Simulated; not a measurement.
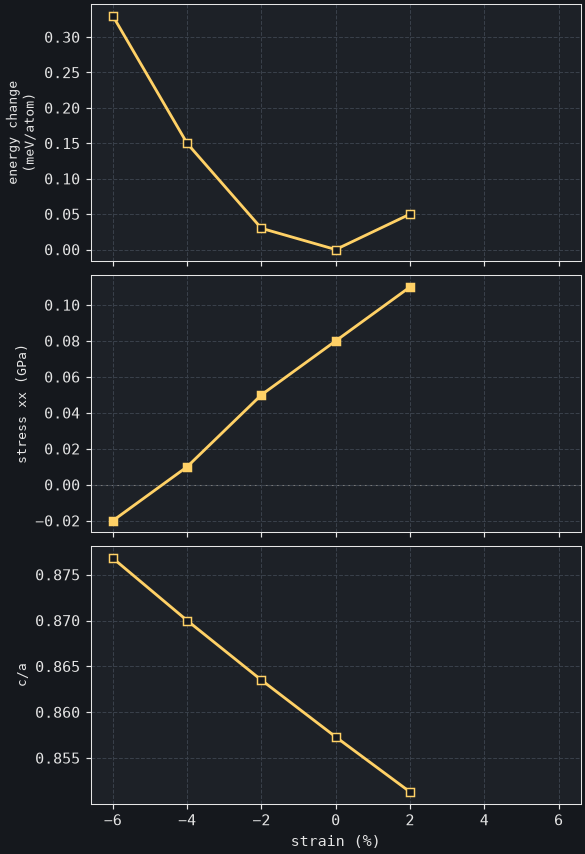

The figure shows the energy change, stress xx and c/a against strain for C, space group R-3m (No. 166).

Structure:
```
CELL_PARAMETERS angstrom
4.26940 0.00000 0.00000
0.00000 2.46492 0.00000
-1.41868 0.00000 3.37395
ATOMIC_POSITIONS crystal
C 0.83337 0.00000 0.00011
C 0.66663 0.50000 0.99989
C 0.33337 0.50000 0.00011
C 0.16663 0.00000 0.99989
```

Calculation: energy, stress and cell of a relaxed crystal along a series of strains, atoms and what the cell freedom names relaxed within the symmetry; stress is positive in compression; plane waves with PAW datasets, Γ-centred k mesh; energies extrapolated to zero smearing. Level: PBE with D3(BJ), no spin polarisation.

| setting | value |
| --- | --- |
| wave cutoff | 420 eV |
| k mesh | 8×12×8 |
| occupations | Gaussian |
| smearing width | 0.02 eV |
| strain kind | shear ca |
| cell freedom | cell held, c moved along a by strain times its height |

The points at strain 4 % and 6 % are left out of the plot. What values does the calculation give there?

```csv
strain (%),energy change (meV/atom),stress xx (GPa),c/a
4,0.23,0.13,0.8455
6,0.52,0.15,0.8400
```

Limits of the calculation: a crossing between the sampled k points may be missed; given cell holds a small stress on this mesh.

Wall time of the runs with 4 atoms in the input: PBE+D3(BJ) relaxation (5 runs), 5.7 to 6.2 s each on one thread of Intel Xeon 6975P-C (Granite Rapids); PBE+D3(BJ) single point, 8.9 s on one thread of Intel Xeon Platinum 8259CL (Skylake/Cascade Lake). Each time covers all that its run computed. The hosts were shared with other jobs. The program was a development build.
